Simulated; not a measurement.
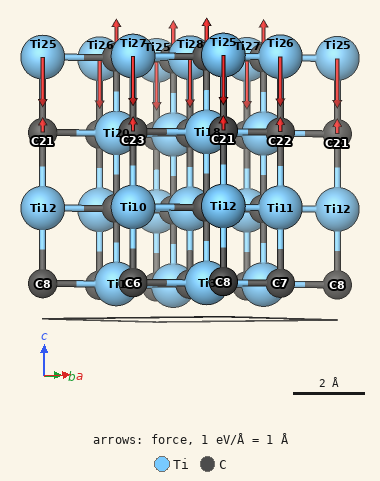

Starting geometry of a slab of composition TiC (cut from the Fm-3m phase) with the computed forces as red arrows. Style: ball-and-stick. Shown: the cell of the calculation, outlined in the plane, without the vacuum, from a free direction.

Case: clean slab, lower planes held. The slab is the (1 0 0) face of TiC. 16 atoms are held fixed.

Level of theory: DFT PBE+D3(BJ), scalar-relativistic, plane waves, PAW.

The input:
```yaml
crystal:
  lattice:
    - [6.0686302345, 0.0, 0.0]
    - [0.0, 6.0686302345, 0.0]
    - [0.0, 0.0, 22.436754387]
  atoms:
    - { symbol: Ti, position: [0.25, 0.25, 0.3565578097] }
    - { symbol: Ti, position: [0.25, 0.75, 0.3565578097] }
    - { symbol: Ti, position: [0.75, 0.25, 0.3565578097] }
    - { symbol: Ti, position: [0.75, 0.75, 0.3565578097] }
    - { symbol: C, position: [0.5, 0.5, 0.3565578097] }
    - { symbol: C, position: [0.5, 0.0, 0.3565578097] }
    - { symbol: C, position: [0.0, 0.5, 0.3565578097] }
    - { symbol: C, position: [0.0, 0.0, 0.3565578097] }
    - { symbol: Ti, position: [0.5, 0.5, 0.4521859366] }
    - { symbol: Ti, position: [0.5, 0.0, 0.4521859366] }
    - { symbol: Ti, position: [0.0, 0.5, 0.4521859366] }
    - { symbol: Ti, position: [0.0, 0.0, 0.4521859366] }
    - { symbol: C, position: [0.75, 0.75, 0.4521859366] }
    - { symbol: C, position: [0.75, 0.25, 0.4521859366] }
    - { symbol: C, position: [0.25, 0.75, 0.4521859366] }
    - { symbol: C, position: [0.25, 0.25, 0.4521859366] }
    - { symbol: Ti, position: [0.75, 0.75, 0.5478140634] }
    - { symbol: Ti, position: [0.75, 0.25, 0.5478140634] }
    - { symbol: Ti, position: [0.25, 0.75, 0.5478140634] }
    - { symbol: Ti, position: [0.25, 0.25, 0.5478140634] }
    - { symbol: C, position: [0.0, 0.0, 0.5478140634] }
    - { symbol: C, position: [0.0, 0.5, 0.5478140634] }
    - { symbol: C, position: [0.5, 0.0, 0.5478140634] }
    - { symbol: C, position: [0.5, 0.5, 0.5478140634] }
    - { symbol: Ti, position: [0.0, 0.0, 0.6434421903] }
    - { symbol: Ti, position: [0.0, 0.5, 0.6434421903] }
    - { symbol: Ti, position: [0.5, 0.0, 0.6434421903] }
    - { symbol: Ti, position: [0.5, 0.5, 0.6434421903] }
    - { symbol: C, position: [0.25, 0.25, 0.6434421903] }
    - { symbol: C, position: [0.25, 0.75, 0.6434421903] }
    - { symbol: C, position: [0.75, 0.25, 0.6434421903] }
    - { symbol: C, position: [0.75, 0.75, 0.6434421903] }
basis:
  ecutwfc: 420
kpoints:
  mp_grid: { grid: [3, 3, 1] }
hamiltonian:
  xc: pbe
  dispersion: d3bj
scf:
  occupations: { method: gaussian, width: 0.1 }
output:
  forces: true
  eigenvalues: true
  write_density: true
  write_potential: true
  elf: true
  volumetric_format: npy
relax:
  adjacent_minimum: "off"
  f_tol: 0.03
  max_steps: 70
  constraints: [{ sites: [0, 1, 2, 3, 4, 5, 6, 7, 8, 9, 10, 11, 12, 13, 14, 15] }]
efield:
  axis: 3
  dipole_correction: true
  ramp_width: 0.04
```

Launched with:
```bash
dft run input.yaml --threads 4 --pin off --max-ram 10240MiB --backend cpu --events-out ev --progress --plain --runs-dir out
```

Is this structure relaxed? If not, where do the atoms go?

Answer. It isn't relaxed: the largest force vector, on Ti atoms, is 1.43 eV/Å. The atoms end up moving mostly along the starting forces (cosine between the two patterns 0.96). The largest moves, 0.072 Å, are those of Ti25, Ti26, Ti27 and Ti28. Ti25 goes along the normal (−c). Largest moves by element: Ti 0.072 Å, C 0.054 Å. The cell doesn't change. Among the contacts that change: Ti17–C32 2.146 → 2.221 Å, C21–Ti25 2.146 → 2.078 Å, Ti17–Ti25 3.034 → 2.999 Å, C13–Ti17 2.146 → 2.124 Å. Among the angles between lasting bonds that change: C29–Ti27–C32 180.0° → 173.3°, Ti25–C30–Ti28 180.0° → 173.3°, C23–Ti27–C29 90.0° → 93.4°. After 3 accepted moves (4 points after the start) the energy has fallen by 0.346 eV per cell of the calculation. The largest force component left free by the constraints goes from 1.4 to 0.014 eV/Å. 1 step only repeated the SCF at the same geometry.

Cost: a run of the PBE+D3(BJ) relaxation behind this (32 atoms in its input) needed 76 s of wall time on 4 threads of Arm Neoverse V1, with a peak memory of 1.9 GiB. The host was shared, so the time is rough. The program was a development build.
